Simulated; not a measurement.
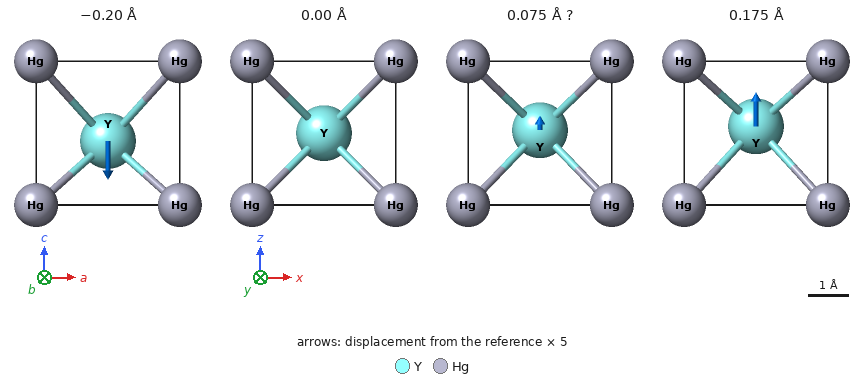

Energy scan for crystalline YHg (Pm-3m), in which the whole Y sublattice is shifted rigidly, along Cartesian [0 0 1], all else fixed. A ball-and-stick model of the cell of the calculation, repeated 1 × 2 × 1 with one cell outlined, seen along the b axis. Blue arrows: displacements from the reference.

These are results of DFT PBEsol, scalar-relativistic, plane waves, PAW, not measurements. (plane-wave cutoff 420 eV; k-point mesh 14 × 14 × 14; occupations gaussian; smearing width 0.15 eV; no spin polarisation). Energies (free energies at the smearing named) are counted from the cell as listed in its source, which wasn't relaxed.

```
displacement (Å)  E − E(ref) (meV/cell)
          −0.200                   42.8
          −0.100                   10.8
           0.000                    0.0
           0.025                    0.7
           0.050                    2.7
           0.075                      ?
           0.125                   16.8
           0.150                   24.2
           0.175                   32.9
```

Fill in the missing row.

A straight line between the two neighbours gives 7.4 meV/cell. A cubic through the four nearest rows (0.025, 0.050, 0.125, 0.150) gives, with Lagrange weights, (−0.3000)(0.7) + (1.0000)(2.7) + (0.5000)(16.8) + (−0.2000)(24.2) = 6.1 meV/cell. The calculation gives 6.1 meV/cell, so the cubic is right to the digits shown and the straight line 1.3 meV/cell too high, as the curve bends upwards here.

The whole profile:

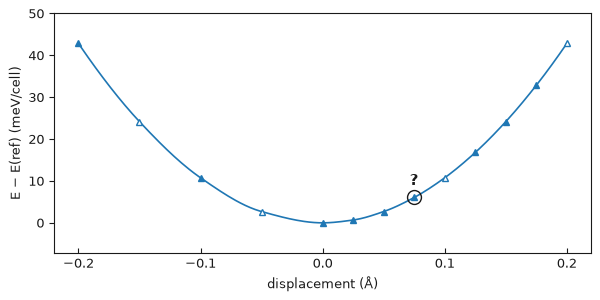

Run times: 9 of the runs behind this (PBEsol single point; inputs of 2 atoms) took 12 to 54 s of wall time each (median 36 s), on one thread of Arm Neoverse N1. Launch command: `dft run input.yaml --threads 1 --pin off --max-ram 2560MiB --backend cpu --events-out ev --progress --plain --runs-dir out`. The hosts were shared with other jobs. The program was a development build.
